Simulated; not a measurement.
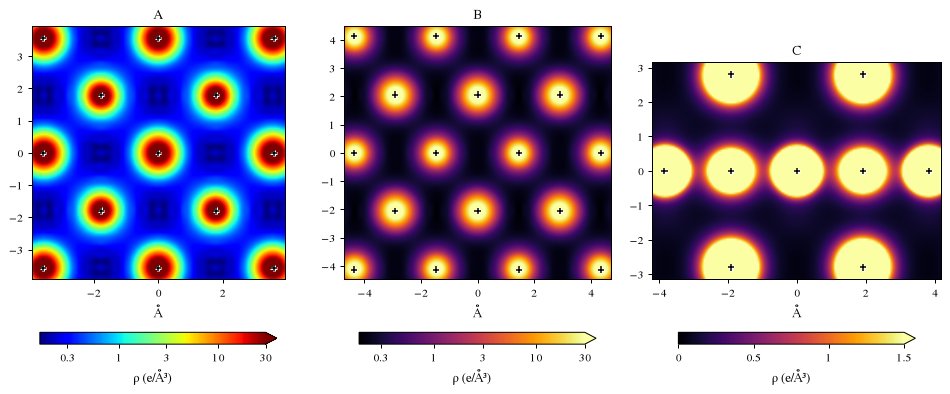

The valence electron density of 3 systems, each on a plane through atoms (crosses mark nuclei in the plane).

The calculation used DFT PBE, scalar-relativistic, plane waves, PAW.

System 1: GaNi, the (101) plane of the conventional cell. Space group Pm-3m; computed without spin polarisation.

```cif
data_structure
_symmetry_space_group_name_H-M 'P 1'
_symmetry_Int_Tables_number 1
_cell_length_a 2.9178
_cell_length_b 2.9178
_cell_length_c 2.9178
_cell_angle_alpha 90.000
_cell_angle_beta 90.000
_cell_angle_gamma 90.000
_cell_volume 24.84
loop_
_atom_site_label
_atom_site_type_symbol
_atom_site_fract_x
_atom_site_fract_y
_atom_site_fract_z
_atom_site_occupancy
Ga1 Ga 0.00000 0.00000 0.00000 1
Ni1 Ni 0.50000 0.50000 0.50000 1
```

System 2: Ni3Ge, the (001) plane of the conventional cell. Space group Pm-3m; a cell that goes back to a database of computed crystals (as listed there, or changed since), not necessarily the ambient phase; computed without spin polarisation.

```
CELL_PARAMETERS angstrom
3.57792 0.00000 0.00000
0.00000 3.57792 0.00000
0.00000 0.00000 3.57792
ATOMIC_POSITIONS crystal
Ni 0.50000 0.00000 0.50000
Ni 0.00000 0.50000 0.50000
Ni 0.50000 0.50000 0.00000
Ge 0.00000 0.00000 0.00000
```

System 3: TiPbO3, the (011̄) plane of the conventional cell. Space group P4/mmm; a structure from a database of computed crystals, not necessarily the ambient phase; changed on purpose from its base cell (biaxial strain in the a-b plane, c and atoms relaxed: -3.0 %); computed pressure about 7 GPa in this cell; computed without spin polarisation.

```
CELL_PARAMETERS angstrom
3.84752 0.00000 0.00000
0.00000 3.84752 0.00000
0.00000 0.00000 4.07846
ATOMIC_POSITIONS crystal
Ti 0.50000 0.50000 0.50000
Pb 0.00000 0.00000 0.00000
O 0.50000 0.00000 0.50000
O 0.50000 0.50000 0.00000
O 0.00000 0.50000 0.50000
```

Question: Which map belongs to which system?

Answer: Panel A is system 2, Ni3Ge: the plane holds Ni and Ge. Ni–Ge (2.53 Å): ρ at the midpoint is about 0.34 e/Å³. Panel B is system 1, GaNi: the plane holds Ga and Ni. Ga–Ni (2.53 Å): ρ is about 0.3 e/Å³ halfway. Panel C is system 3, TiPbO3: the plane holds Ti, Pb and O. Ti–O (1.92 Å): ρ at the midpoint is about 0.76 e/Å³.

Cost: 3 timed runs behind this (PBE cell relaxation; inputs of 2 to 5 atoms) took 7.4 to 46 s of wall time each, on 1 to 2 threads of various Arm Neoverse and Intel Xeon processors. Launch command of the longest: `dft run input.yaml --threads 1 --pin off --max-ram 2560MiB --backend cpu --events-out ev --progress --plain --runs-dir out`. The hosts were shared, so the times are rough. The program was a development build.
